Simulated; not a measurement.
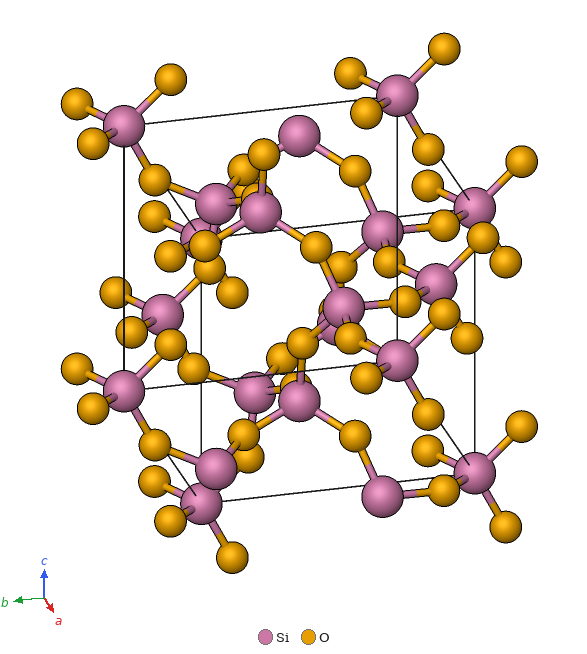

The figure gives a ball-and-stick picture of the atoms, viewed from a general direction. The lines enclose the unit cell; boundary atoms appear with their images. The first bonded neighbours in the surrounding cells are also shown.

SiO2, a = 6.93 Å, b = 6.79 Å, c = 6.93 Å, α = 90.00°, β = 90.00°, γ = 90.00°.

Results below were computed with an electronic-structure code, DFT LDA, scalar-relativistic, plane waves, PAW; the settings were a 420 eV plane-wave basis, a 4×4×4 k-point grid, Gaussian smearing of 0.02 eV, no spin polarisation.

> What is the band gap, if any?

An insulator at this level, with a gap of 5.60 eV on the k-mesh (the true edges may lie between mesh points, so the gap can be somewhat smaller).

It derives from a structure based on an entry of the Crystallography Open Database. It was relaxed at fixed volume with DFT LDA, scalar-relativistic, plane waves, PAW.

The LDA fixed-volume relaxation behind this (24 atoms in its input) needed 2.3 min on 4 threads of Intel Xeon at 2.5 GHz (Skylake/Cascade Lake), with a peak memory of 1.2 GiB. The host was shared, so the time is rough. The program was a development build.
